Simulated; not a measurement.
## What a change does: single-point calculation on HgTe

System: HgTe (4 atoms in the cell).
Method of the first run: DFT PBEsol, scalar-relativistic, plane waves, PAW, no spin polarisation.

The structure was made by swapping elements on the sites of another compound; it need not be a known phase. Text and figures count atoms from 1; the logs count them from 0 in places.

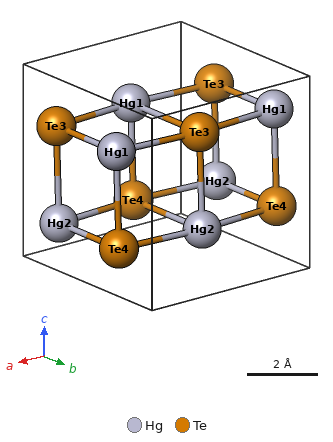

The input geometry (ball-and-stick view of the cell 2 times as large as that of the calculation, set on its symmetry axes, seen at an oblique angle; atoms are numbered from 1 in the order of the input).

**The input, the first run**
```yaml
crystal:
  lattice:
    - [2.9110382524, -2.9782042948, 0.0]
    - [2.9110382524, 2.9782042948, 0.0]
    - [0.0, 0.0, 5.8848753049]
  atoms:
    - { symbol: Hg, position: [0.2773902724, 0.7226097276, 0.75] }
    - { symbol: Hg, position: [0.7226097276, 0.2773902724, 0.25] }
    - { symbol: Te, position: [0.743290208, 0.256709792, 0.75] }
    - { symbol: Te, position: [0.256709792, 0.743290208, 0.25] }
basis:
  ecutwfc: 420
kpoints:
  mp_grid: { grid: [10, 10, 8] }
hamiltonian:
  xc: pbesol
scf:
  occupations: { method: gaussian, width: 0.1 }
output:
  forces: true
  stress: true
  eigenvalues: true
```

Launched with:
```bash
dft run input.yaml --threads 1 --pin off --max-ram 1331MiB --backend cpu --events-out ev --progress --plain --runs-dir out
```

Hardware: 1 thread of an x86-64 CPU, shared host.

**Output, shortened to warnings, some set-up lines, iterations and results (the first run)**
```
Basis set: ecut = 420 eV, 1951 PW (Γ), exchange–correlation on 60×60×80 points (8 copies of the dense FFT grid, shifted against one another)
Symmetry: 8 space group operations
k-points: 155 of 800
Initial density: superposition of atomic densities (neutral atoms: chi_scale 0, normalization atom), corrected by the library's trained network
[...]
SCF iter   1: F=—  HF=-41139.099543 eV  |F-HF|=—  |Δ(HF+E_count)|=         —  Δρ=3.58e-3  dr2=1.48e-2  ethr=1.77e-3  ⟨swp⟩=7.4  Hψ=27505  notcnv=0  defer=97
SCF iter   2: F=—  HF=-41139.095979 eV  |F-HF|=—  |Δ(HF+E_count)|=   3.56e-3  Δρ=2.41e-3  dr2=4.94e-3  ethr=2.05e-5  ⟨swp⟩=2.0  Hψ=13650  notcnv=0  defer=229
SCF iter   3: F=—  HF=-41139.093909 eV  |F-HF|=—  |Δ(HF+E_count)|=   2.07e-3  Δρ=4.86e-4  dr2=2.66e-4  ethr=6.87e-6  ⟨swp⟩=2.0  Hψ=11725  notcnv=0  defer=229
SCF iter   4: F=—  HF=-41139.093828 eV  |F-HF|=—  |Δ(HF+E_count)|=   8.06e-5  Δρ=9.59e-5  dr2=1.34e-5  ethr=3.70e-7  ⟨swp⟩=2.0  Hψ=9181  notcnv=0  defer=229
SCF iter   5: F=—  HF=-41139.093807 eV  |F-HF|=—  |Δ(HF+E_count)|=   2.19e-5  Δρ=2.63e-5  dr2=7.30e-7  ethr=1.86e-8  ⟨swp⟩=2.0  Hψ=10814  notcnv=0  defer=229
SCF iter   6: F=-41139.093806 eV  HF=-41139.093806 eV  |F-HF|=4.44e-10  |Δ(HF+E_count)|=   1.06e-7  Δρ=7.59e-6  dr2=2.81e-8  ethr=1.39e-10  ⟨swp⟩=10.5  Hψ=33757  notcnv=0
SCF 1 converged in 6 iterations: F = -41139.093806 eV  dr2 = 2.81e-8
SCF converged after 6 iterations
Free energy (F): -41139.093806 eV
Harris-Foulkes:  -41139.093806 eV  (|F-HF|=4.44e-10)
Internal energy: -41139.085149 eV  (E = F + TS)
E sigma→0 (E₀):  -41139.089478 eV
Entropy (-TS):   -0.008658 eV (-2.164 meV/atom)
Fermi energy:    12.953162 eV
--- Per-component energies (eV) ---
  E_band       = -1249.969128
  E_kinetic    = 1573.807335
  E_local      = -7534.773216  (includes V_loc(G=0)·N_el)
  E_nonlocal   = -463.938890
  E_hartree    = 3778.401332
  E_xc         = -687.476176
  E_vxc        = -735.559309  (∫ρ·V_xc dr)
  E_paw        = -28769.954682  (= ΣΔE_a)
  E_vpaw       = -1646.312460  (= ΣTr[D̂ρ^β])
  E_aug_tail   = 0.001375  (compensation charges beyond the density's cutoff)
  E_ewald      = -9036.559159
  E_core_change = 1.406933  (= ΣΔE_core)
  E_smearing   = -0.008658  (= −TS)
  E_closure    = -0.000000  (closes the sum)
  Σ components = -41139.093806   (vs F -41139.093806, Δ=0.00e0)
--- Forces (eV/Å), atoms counted from 1 ---
  atom   1  Hg     0.00000000     0.70944800     0.00000000
  atom   2  Hg     0.00000000    -0.70944800     0.00000000
  atom   3  Te     0.00000000    -0.82266985     0.00000000
  atom   4  Te     0.00000000     0.82266985     0.00000000
  max |Σ_I F_I| component: 2.22e-16 eV/Å
--- Stress (GPa, compression-positive) ---
        4.940733       0.000000       0.000000
        0.000000       6.435251       0.000000
        0.000000       0.000000       4.114229
  P = ⅓ Tr σ = 5.1634 GPa (51.634 kbar)
```

The input of the second run differs as follows (lines with − go, lines with + come):
```diff
-  mp_grid: { grid: [10, 10, 8] }
+  mp_grid: { grid: [4, 4, 4] }
```

Predict how the results change.

The free energy of the second run is 46.2 meV per atom higher, which measures how much it depends on this numerical setting. The pressure goes from 5.16 to 5.85 GPa. The largest force goes from 0.823 to 0.640 eV/Å. The number of SCF iterations is the same. The irreducible k-points go from 155 to 21.

**Output, shortened to warnings, some set-up lines, iterations and results (the second run)**
```
Basis set: ecut = 420 eV, 1951 PW (Γ), exchange–correlation on 60×60×80 points (8 copies of the dense FFT grid, shifted against one another)
Symmetry: 8 space group operations
k-points: 21 of 64
Initial density: superposition of atomic densities (neutral atoms: chi_scale 0, normalization atom), corrected by the library's trained network
[...]
SCF iter   1: F=—  HF=-41138.912360 eV  |F-HF|=—  |Δ(HF+E_count)|=         —  Δρ=3.13e-3  dr2=8.39e-3  ethr=1.77e-3  ⟨swp⟩=7.8  Hψ=3759  notcnv=0  defer=10
SCF iter   2: F=—  HF=-41138.910604 eV  |F-HF|=—  |Δ(HF+E_count)|=   1.76e-3  Δρ=2.02e-3  dr2=3.33e-3  ethr=1.17e-5  ⟨swp⟩=2.0  Hψ=1815  notcnv=0  defer=17
SCF iter   3: F=—  HF=-41138.909105 eV  |F-HF|=—  |Δ(HF+E_count)|=   1.50e-3  Δρ=2.81e-4  dr2=8.89e-5  ethr=4.63e-6  ⟨swp⟩=2.0  Hψ=1592  notcnv=0  defer=17
SCF iter   4: F=—  HF=-41138.909086 eV  |F-HF|=—  |Δ(HF+E_count)|=   1.89e-5  Δρ=8.37e-5  dr2=9.47e-6  ethr=1.23e-7  ⟨swp⟩=2.0  Hψ=1471  notcnv=0  defer=17
SCF iter   5: F=—  HF=-41138.909083 eV  |F-HF|=—  |Δ(HF+E_count)|=   2.59e-6  Δρ=2.52e-5  dr2=7.07e-7  ethr=1.32e-8  ⟨swp⟩=2.0  Hψ=1466  notcnv=0  defer=17
SCF iter   6: F=-41138.909083 eV  HF=-41138.909083 eV  |F-HF|=1.21e-8  |Δ(HF+E_count)|=   1.50e-7  Δρ=6.11e-6  dr2=2.85e-8  ethr=1.39e-10  ⟨swp⟩=10.2  Hψ=4438  notcnv=0
SCF 1 converged in 6 iterations: F = -41138.909083 eV  dr2 = 2.85e-8
SCF converged after 6 iterations
Free energy (F): -41138.909083 eV
Harris-Foulkes:  -41138.909083 eV  (|F-HF|=1.21e-8)
Internal energy: -41138.899434 eV  (E = F + TS)
E sigma→0 (E₀):  -41138.904258 eV
Entropy (-TS):   -0.009649 eV (-2.412 meV/atom)
Fermi energy:    13.096746 eV
--- Per-component energies (eV) ---
  E_band       = -1248.678978
  E_kinetic    = 1574.273457
  E_local      = -7536.235236  (includes V_loc(G=0)·N_el)
  E_nonlocal   = -463.741601
  E_hartree    = 3779.487418
  E_xc         = -687.551265
  E_vxc        = -735.654370  (∫ρ·V_xc dr)
  E_paw        = -28769.981356  (= ΣΔE_a)
  E_vpaw       = -1646.295769  (= ΣTr[D̂ρ^β])
  E_aug_tail   = 0.001375  (compensation charges beyond the density's cutoff)
  E_ewald      = -9036.559159
  E_core_change = 1.406933  (= ΣΔE_core)
  E_smearing   = -0.009649  (= −TS)
  E_closure    = -0.000000  (closes the sum)
  Σ components = -41138.909083   (vs F -41138.909083, Δ=0.00e0)
--- Forces (eV/Å), atoms counted from 1 ---
  atom   1  Hg     0.00000000     0.64030346     0.00000000
  atom   2  Hg     0.00000000    -0.64030346     0.00000000
  atom   3  Te     0.00000000    -0.61869538     0.00000000
  atom   4  Te     0.00000000     0.61869538     0.00000000
  max |Σ_I F_I| component: 1.11e-16 eV/Å
--- Stress (GPa, compression-positive) ---
        5.058810       0.000000       0.000000
        0.000000       7.914195       0.000000
        0.000000       0.000000       4.564470
  P = ⅓ Tr σ = 5.8458 GPa (58.458 kbar)
```

**The two runs side by side**

| quantity | the first run | the second run |
| --- | --- | --- |
| outcome | converged | converged |
| free energy per atom (eV) | −10284.7735 | −10284.7273 |
| energy per atom, smearing taken to zero (eV) | −10284.7724 | −10284.7261 |
| gap on the mesh (eV) | 0.00 | 0.00 |
| pressure (GPa) | 5.16 | 5.85 |
| largest force (eV/Å) | 0.823 | 0.640 |
| SCF iterations | 6 | 6 |
| irreducible k-points | 155 | 21 |
| plane waves at Γ | 1951 | 1951 |
| wall time (shared host) | 58 s | 8.8 s |

For both runs: Spin–orbit coupling is left out, which matters for Hg. For the first run: The cell is under a pressure of 5.2 GPa at this level, so it is not at its volume of zero pressure. For the second run: The cell is under a pressure of 5.8 GPa at this level, so it is not at its volume of zero pressure.
